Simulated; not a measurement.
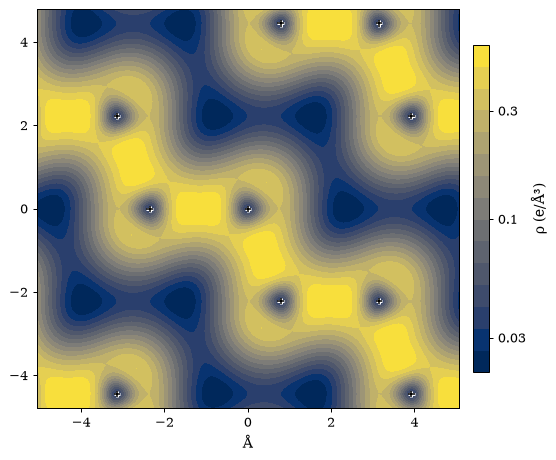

The valence pseudo-density on a plane through atoms (crosses mark nuclei in the plane).

Theory: DFT r2SCAN, scalar-relativistic, plane waves, PAW.

Candidates:
A. Si, a = 9.43 Å, b = 9.43 Å, c = 9.43 Å, α = 109.47°, β = 109.47°, γ = 109.47°. Space group Fd-3m; a cell that goes back to a database of computed crystals (as listed there, or changed since), not necessarily the ambient phase.
B. MgSi32 (cell charge +1, with a compensating background) (cell with a defect), a = 9.43 Å, b = 9.43 Å, c = 9.43 Å, α = 109.47°, β = 109.47°, γ = 109.47°. Spin-polarised.

Which candidate gave the map?

Answer. Candidate A: Si on the (100) plane of the calculation cell, which holds Si. Si–Si (2.36 Å): the density is about 0.58 e/Å³ at the midpoint.

Wall times: r2SCAN single point (32 atoms), 13 s; r2SCAN relaxation (33 atoms), 3.7 min. They ran on 8 threads of AMD EPYC (Zen 3). The times give a sense of scale, and aren't a controlled comparison. The hosts were shared, and the program was a development build.
